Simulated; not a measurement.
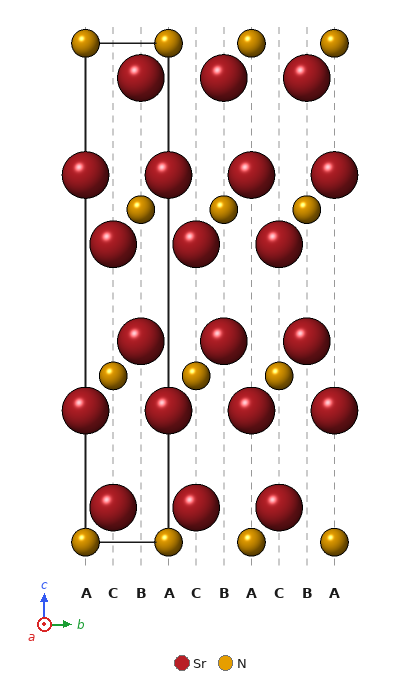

Projection along an edge of the hexagonal mesh, stacking direction c upwards. The dashed lines mark the three columns A (0, 0), B (1/3, 2/3) and C (2/3, 1/3). The sequence starts with the first layer at or above the cell's origin.

Sr2N. Coordinates: a calculation's input that goes back to an entry of the Crystallography Open Database (an earlier step may have relaxed or displaced it).

Give the sequence of layers in one repeat, with element and column.

Answer. N(A) – Sr(C) – Sr(A) – N(C) – Sr(B) – Sr(C) – N(B) – Sr(A) – Sr(B) (nine layers in 19.59 Å).

Heights of the layers:

| layer | atoms (column) | height (Å) | to next (Å) |
| --- | --- | --- | --- |
| 1 | N(A) | 0.00 | 1.36 |
| 2 | Sr(C) | 1.36 | 3.81 |
| 3 | Sr(A) | 5.17 | 1.36 |
| 4 | N(C) | 6.53 | 1.36 |
| 5 | Sr(B) | 7.89 | 3.81 |
| 6 | Sr(C) | 11.70 | 1.36 |
| 7 | N(B) | 13.06 | 1.36 |
| 8 | Sr(A) | 14.42 | 3.81 |
| 9 | Sr(B) | 18.23 | 1.36 |

Timing: the PBE single point behind this (3 atoms in its input) took 15 s of wall time on one thread (processor not recorded). The program was a development build.
